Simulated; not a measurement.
System: WS2 (slab).

```
CELL_PARAMETERS angstrom
9.47161 0.00000 0.00000
-4.73580 8.20265 0.00000
0.00000 0.00000 21.14527
ATOMIC_POSITIONS crystal
S 0.44444 0.22222 0.37834
S 0.44444 0.55556 0.37834
S 0.44444 0.88889 0.37834
S 0.77778 0.22222 0.37834
S 0.77778 0.55556 0.37834
S 0.77778 0.88889 0.37834
S 0.11111 0.22222 0.37834
S 0.11111 0.55556 0.37834
S 0.11111 0.88889 0.37834
W 0.22226 0.11112 0.45296
W 0.22214 0.44442 0.45292
W 0.22226 0.77778 0.45297
W 0.55556 0.11110 0.45297
W 0.55564 0.44436 0.45293
W 0.55547 0.77785 0.45287
W 0.88891 0.11132 0.45284
W 0.88883 0.44442 0.45292
W 0.88899 0.77763 0.45288
S 0.44449 0.22224 0.52758
S 0.44470 0.55568 0.52732
S 0.44448 0.88887 0.52759
S 0.77782 0.22226 0.52755
S 0.77780 0.55555 0.52756
S 0.77811 0.88909 0.52712
S 0.11080 0.22205 0.52744
S 0.11093 0.55548 0.52750
S 0.11110 0.88888 0.52756
```

Method: DFT PBE+D3(BJ), scalar-relativistic, plane waves, PAW.

> Predict the valence pseudo-density between the atoms.

W–S (2.41 Å): ρ is about 0.63 e/Å³ halfway.

> Does the calculation give a band gap?

It is gapped, with a Kohn–Sham gap of 1.9 eV on the k-point mesh (the band edges may lie off the mesh, which would make the gap smaller).

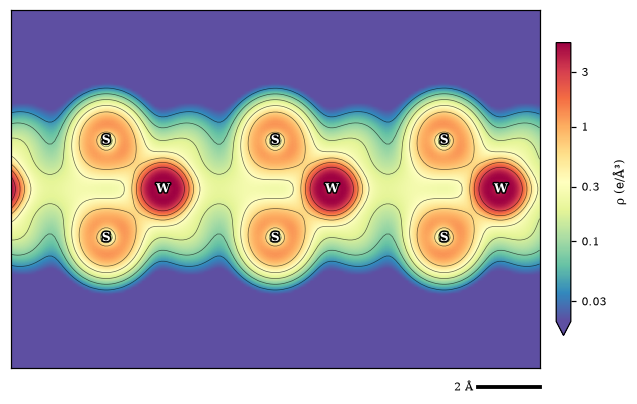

Computed valence pseudo-density on the (110) plane of the calculation cell, a cut from vacuum to vacuum. 

The density is the valence pseudo-density of a PAW calculation; it isn't the true density close to the nuclei.

Run time: the PBE+D3(BJ) single point behind this (27 atoms in its input) needed 42 s of wall time on 4 threads of Intel Xeon at 2.5 GHz (Skylake/Cascade Lake), with a peak memory of 4.4 GiB. Command: `dft run input.yaml --threads 4 --pin off --max-ram 10240MiB --backend cpu --events-out ev --progress --plain --runs-dir out`. The host was shared, so the time is rough. The program was a development build.
